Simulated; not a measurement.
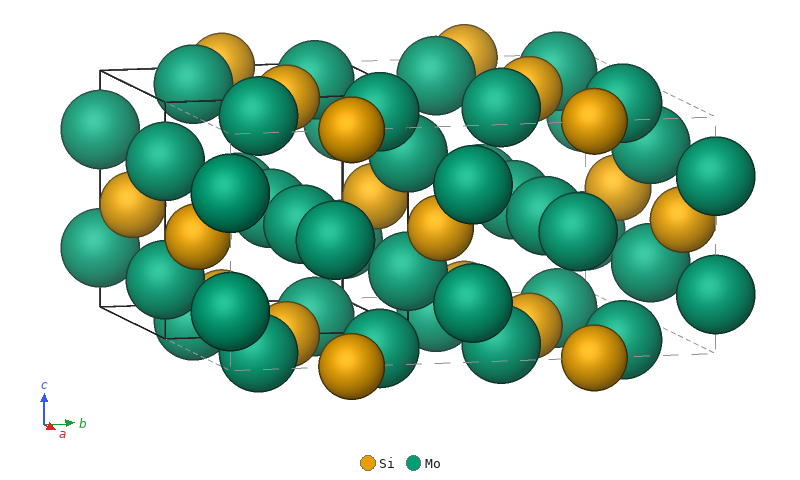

The crystal in a spheres-only representation, seen slightly off an axis. A block of 2×2×1 cells is shown, with one conventional unit cell in solid outline.

SiMo3, space group P4_2/mmc (No. 131), a = 5.12 Å, b = 5.12 Å, c = 4.86 Å, α = 90.00°, β = 90.00°, γ = 90.00°.

Level of theory and settings: DFT PBEsol, scalar-relativistic, plane waves, PAW, a basis cut at 420 eV, k-point mesh 8×8×8, Gaussian smearing of 0.15 eV, no spin polarisation.

**How large a gap does the method give, if there is one?**

No gap: in this calculation bands cross the Fermi level.

**State the hydrostatic pressure.**

The computed pressure is -21.3 GPa (stretched: it would shrink). The stress isn't hydrostatic: its largest component is 25.7 GPa in size.

It goes back to a structure as deposited in the Crystallography Open Database. The cell was then strained or its atoms displaced on purpose. It was run through an electronic-structure code as a DFT input.

At this level of theory the run's own cell isn't at rest (stretched, at -21 GPa), so its distances can differ from those at equilibrium, the more so the softer the solid.

Timing: the PBEsol single point behind this (8 atoms in its input) took 15 s of wall time on 2 threads of Intel Xeon Platinum 8488C (Sapphire Rapids), with a peak memory of 0.72 GiB. The host was shared, so the time is rough. The program was a development build.
